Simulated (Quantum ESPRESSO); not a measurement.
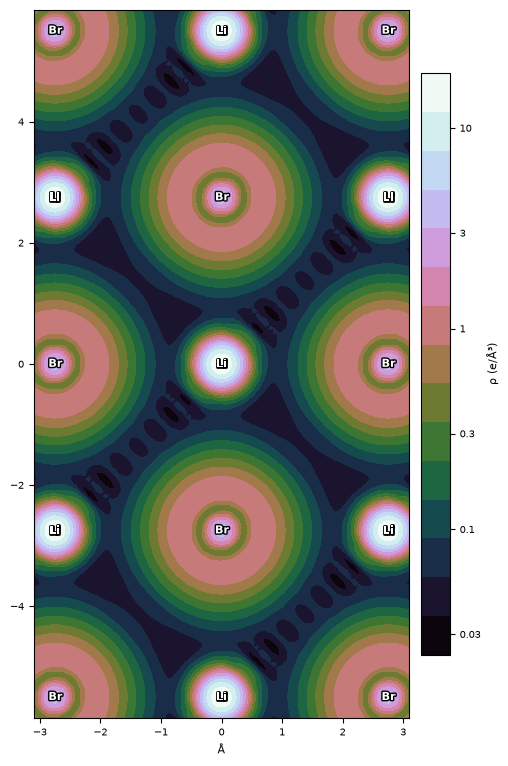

Figure. LiBr. Valence electron density on the (100) plane of the conventional cell.

Space group Fm-3m.

Level of theory: Kohn-Sham DFT of a periodic cell, PBEsol, GBRV 1.5 PBEsol in Quantum ESPRESSO.

Core electrons are replaced by pseudopotentials, and the valence fields are smoothed inside the atomic spheres.

```xyz
8
Lattice="5.5013 0.0000 0.0000 0.0000 5.5013 0.0000 0.0000 0.0000 5.5013" Properties=species:S:1:pos:R:3 pbc="T T T"
Br    2.7506    0.0000    0.0000
Br    0.0000    2.7506    0.0000
Br    0.0000    0.0000    2.7506
Br    2.7506    2.7506    2.7506
Li    0.0000    0.0000    0.0000
Li    2.7506    2.7506    0.0000
Li    2.7506    0.0000    2.7506
Li    0.0000    2.7506    2.7506
```

Question: Interpret the plot.

Answer:
- The plane passes through Br and Li nuclei.
- Li–Br (2.75 Å): ρ is about 0.19 e/Å³ halfway.
- Between the atoms the lowest density in this plane is 0.02 e/Å³.

Question: Does the calculation give a band gap?

Answer: It is gapped, with a Kohn–Sham gap of 4.8 eV on the k-point mesh (the band edges may lie off the mesh, which would make the gap smaller).

The PBEsol single point behind this (2 atoms in its input) needed 8 s of wall time on 2 MPI ranks of Arm Neoverse V2. The host was shared with other jobs, which can slow a run. The version of Quantum ESPRESSO was 7.5.
